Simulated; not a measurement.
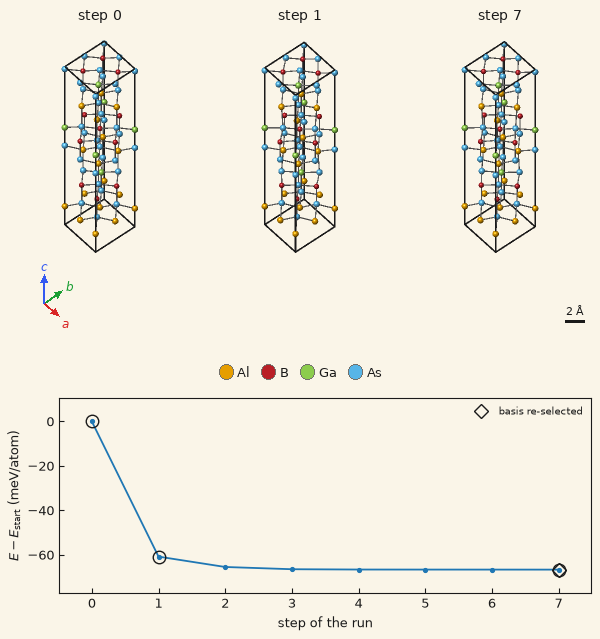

Frames of a relaxation of solid Al₄GaB₃As₈ (set up in R3m), marked on the history of the run. Style: ball-and-stick. Shown: the conventional cell (3 times the calculation's cell) (origin shifted), from a free direction. Lengths and directions refer to the drawn axes.

Case: 3 of 4 Ga sites taken by B, cell and atoms relaxed.

Computed with DFT PBE, scalar-relativistic, plane waves, PAW.

Input
```yaml
crystal:
  lattice:
    - [3.8010567187, -2.1945411198, 6.3357531104]
    - [0.0, 4.3890822395, 6.3357531104]
    - [-3.8010567187, -2.1945411198, 6.3357531104]
  atoms:
    - { symbol: Al, position: [1.0005766021, 1.0005766021, 1.0005766021] }
    - { symbol: Al, position: [0.5005766021, 1.0005766021, 0.5005766021] }
    - { symbol: Al, position: [1.0005766021, 0.5005766021, 0.5005766021] }
    - { symbol: Al, position: [0.5005766021, 0.5005766021, 1.0005766021] }
    - { symbol: B, position: [0.5016274186, 0.5016274186, 0.5016274186] }
    - { symbol: B, position: [0.0016274186, 0.5016274186, 0.0016274186] }
    - { symbol: B, position: [0.5016274186, 0.0016274186, 0.0016274186] }
    - { symbol: Ga, position: [0.0016274186, 0.0016274186, 0.5016274186] }
    - { symbol: As, position: [0.1313669377, 0.1313669377, 0.1313669377] }
    - { symbol: As, position: [0.6313669377, 0.1313669377, 0.6313669377] }
    - { symbol: As, position: [0.1313669377, 0.6313669377, 0.6313669377] }
    - { symbol: As, position: [0.6313669377, 0.6313669377, 0.1313669377] }
    - { symbol: As, position: [0.6164300417, 0.6164300417, 0.6164300417] }
    - { symbol: As, position: [0.1164300417, 0.6164300417, 0.1164300417] }
    - { symbol: As, position: [0.6164300417, 0.1164300417, 0.1164300417] }
    - { symbol: As, position: [0.1164300417, 0.1164300417, 0.6164300417] }
basis:
  ecutwfc: 420
kpoints:
  mp_grid: { grid: [6, 6, 6] }
hamiltonian:
  xc: pbe
scf:
  occupations: { method: gaussian, width: 0.01 }
output:
  forces: true
  stress: true
  eigenvalues: true
relax:
  adjacent_minimum: "off"
  f_tol: 0.015
  max_steps: 60
  cell: { stress_tol: 0.15 }
```

Command:
```bash
dft run input.yaml --threads 2 --pin off --max-ram 5120MiB --backend cpu --events-out ev --progress --plain --runs-dir out
```

Describe the path.

Answer. Over 6 accepted moves (7 points after the start) the energy falls by 66.6 meV per atom. The largest force component goes from 3.6 to 0.0027 eV/Å. Pressure: 1.23 GPa at the start and 0.01 GPa at the end. At 1 point the geometry stayed and the basis and grid were re-selected for the new cell (energy shift of less than 0.05 meV per atom at most each time). As16 moves most relative to the cell: 0.20 Å along −c. Largest moves by element: As 0.20 Å, B 0.05 Å, Al 0.03 Å. Ga stays in place. The volume changes by +0.2 %, with a = b 7.602 → 7.626 Å (+0.3 %), c 19.007 → 18.925 Å (−0.4 %). Near-neighbour distances that change, for instance: Ga8–As16 2.182 → 2.372 Å, Ga8–As10 2.304 → 2.466 Å, B5–As10 2.304 → 2.208 Å, B5–As13 2.182 → 2.118 Å. Bond angles that change, for instance: As11–Al3–As16 113.8° → 104.5°, Al2–As10–Ga8 107.7° → 102.0°, Al1–As16–Al2 104.9° → 110.1°. The space group stays R3m (No. 160). Cost: 7.8 min on 2 threads of Intel(R) Xeon(R) Platinum 8259CL CPU @ 2.50GHz (Skylake/Cascade Lake), on a shared host, peak memory 1.2 GiB. From step 0 to 1: As atoms move most (0.19 Å), volume −1.0 %, energy −60.8 meV per atom. From step 1 to 7: B atoms move most (0.07 Å), volume +1.2 %, energy −5.9 meV per atom.

```json
{"step": "0", "E − E(0), meV/atom": "0.00", "largest force component, eV/Å": "3.5610", "pressure, GPa": "1.23", "volume, Å³/atom": "19.819", "note": ""}
{"step": "1", "E − E(0), meV/atom": "-60.78", "largest force component, eV/Å": "0.5587", "pressure, GPa": "0.75", "volume, Å³/atom": "19.621", "note": ""}
{"step": "2", "E − E(0), meV/atom": "-65.45", "largest force component, eV/Å": "0.2199", "pressure, GPa": "0.12", "volume, Å³/atom": "19.816", "note": ""}
{"step": "3", "E − E(0), meV/atom": "-66.46", "largest force component, eV/Å": "0.0821", "pressure, GPa": "-0.09", "volume, Å³/atom": "19.889", "note": ""}
{"step": "4", "E − E(0), meV/atom": "-66.59", "largest force component, eV/Å": "0.0384", "pressure, GPa": "-0.03", "volume, Å³/atom": "19.870", "note": ""}
{"step": "5", "E − E(0), meV/atom": "-66.61", "largest force component, eV/Å": "0.0158", "pressure, GPa": "0.01", "volume, Å³/atom": "19.861", "note": ""}
{"step": "6", "E − E(0), meV/atom": "-66.62", "largest force component, eV/Å": "0.0027", "pressure, GPa": "0.01", "volume, Å³/atom": "19.860", "note": ""}
{"step": "7", "E − E(0), meV/atom": "-66.63", "largest force component, eV/Å": "0.0027", "pressure, GPa": "0.01", "volume, Å³/atom": "19.860", "note": "same geometry, new basis"}
```
